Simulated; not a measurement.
Consider this structure.

```cif
data_structure
_symmetry_space_group_name_H-M 'P 1'
_symmetry_Int_Tables_number 1
_cell_length_a 8.9632
_cell_length_b 5.5483
_cell_length_c 4.8966
_cell_angle_alpha 90.000
_cell_angle_beta 90.000
_cell_angle_gamma 90.000
_cell_volume 243.51
loop_
_atom_site_label
_atom_site_type_symbol
_atom_site_fract_x
_atom_site_fract_y
_atom_site_fract_z
_atom_site_occupancy
Si1 Si 0.67697 0.65042 0.77555 1
Si2 Si 0.32303 0.34958 0.27555 1
Si3 Si 0.32303 0.65042 0.77555 1
Si4 Si 0.67697 0.34958 0.27555 1
N1 N 0.71929 0.62355 0.11979 1
N2 N 0.28071 0.37645 0.61979 1
N3 N 0.28071 0.62355 0.11979 1
N4 N 0.71929 0.37645 0.61979 1
O1 O 0.00000 0.20982 0.72532 1
O2 O 0.00000 0.79018 0.22532 1
Si5 Si 0.17697 0.15042 0.77555 1
Si6 Si 0.82303 0.84958 0.27555 1
Si7 Si 0.82303 0.15042 0.77555 1
Si8 Si 0.17697 0.84958 0.27555 1
N5 N 0.21929 0.12355 0.11979 1
N6 N 0.78071 0.87645 0.61979 1
N7 N 0.78071 0.12355 0.11979 1
N8 N 0.21929 0.87645 0.61979 1
O3 O 0.50000 0.70982 0.72532 1
O4 O 0.50000 0.29018 0.22532 1
```

**Work out the structure from the coordinates.**

The solid is Si₂N₂O. The lattice is base-centred orthorhombic and the space group Cmc2_1 (No. 36). In the cell are 8 Si, 8 N, 4 O, which makes 4 formula units. About every Si there are three N and one O in a distorted tetrahedral arrangement (1.73 to 1.74 Å to N, 1.64 Å to O). About every N there are three Si in a trigonal planar arrangement at 1.73 to 1.74 Å. The neighbours of O are two Si in a bent arrangement at 1.64 Å. The bonds build a three-dimensional framework.

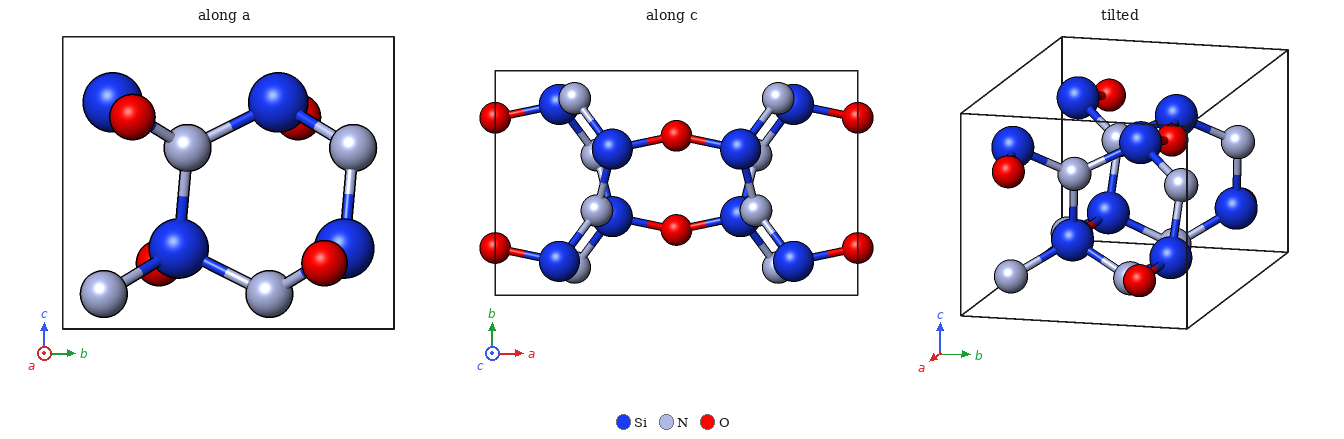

We look at a ball-and-stick model of the crystal along the a axis, along the c axis and slightly off an axis. Atoms at the boundary of the conventional unit cell (the box) are drawn once for each face, edge or corner they touch.

The initial geometry was a structure as deposited in the Crystallography Open Database. Earlier steps of the study may have refined or changed the cell and positions. A calculation with the program used it as input.

The PBE single point behind this (40 atoms in its input) took 7.2 s of wall time on 4 threads of Arm Neoverse V1, with a peak memory of 0.92 GiB. Launch command: `dft run input.yaml --threads 4 --pin off --max-ram 10240MiB --backend cpu --events-out ev --progress --plain --runs-dir out`. The host was shared, so the time is rough. The program was a development build.
